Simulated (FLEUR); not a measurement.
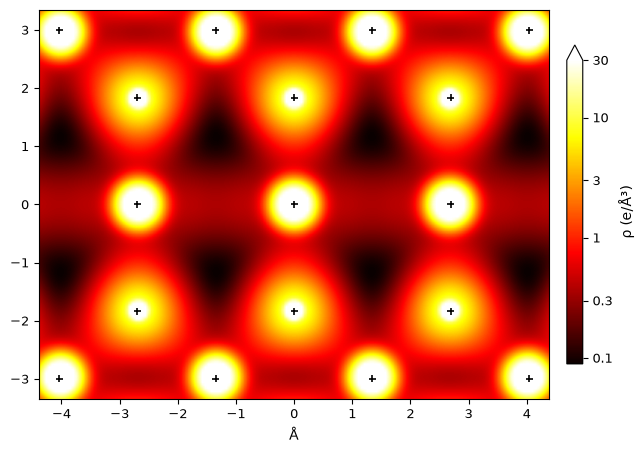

The electron density on a plane through atoms (crosses mark nuclei in the plane).

These are results of Kohn-Sham DFT of a periodic cell, r2SCAN, all-electron (FLEUR), not measurements.

Candidates:
A. SiO2, a = 4.23 Å, b = 4.23 Å, c = 2.69 Å, α = 90.00°, β = 90.00°, γ = 90.00°. Space group P4₂/mnm; a structure from a database of computed crystals, not necessarily the ambient phase.
B. NbRh, a = 2.89 Å, b = 2.89 Å, c = 3.87 Å, α = 90.00°, β = 90.00°, γ = 90.00°. Space group P4/mmm.

**Which system is this?**

Candidate A: SiO2 on the (11̄0) plane of the conventional cell, which holds Si and O. Si–O (1.78 Å): ρ at the midpoint is about 0.95 e/Å³. Si–O (1.84 Å): the density is about 0.81 e/Å³ at the midpoint.

Cost: of two timed runs behind this (inputs of 2 to 6 atoms), the shorter needed 76 s of wall time and the longer 1.9 min, on 1 to 4 threads or MPI ranks of Arm Neoverse V2 or Intel Xeon 6975P-C (Granite Rapids). The hosts were shared with other jobs.
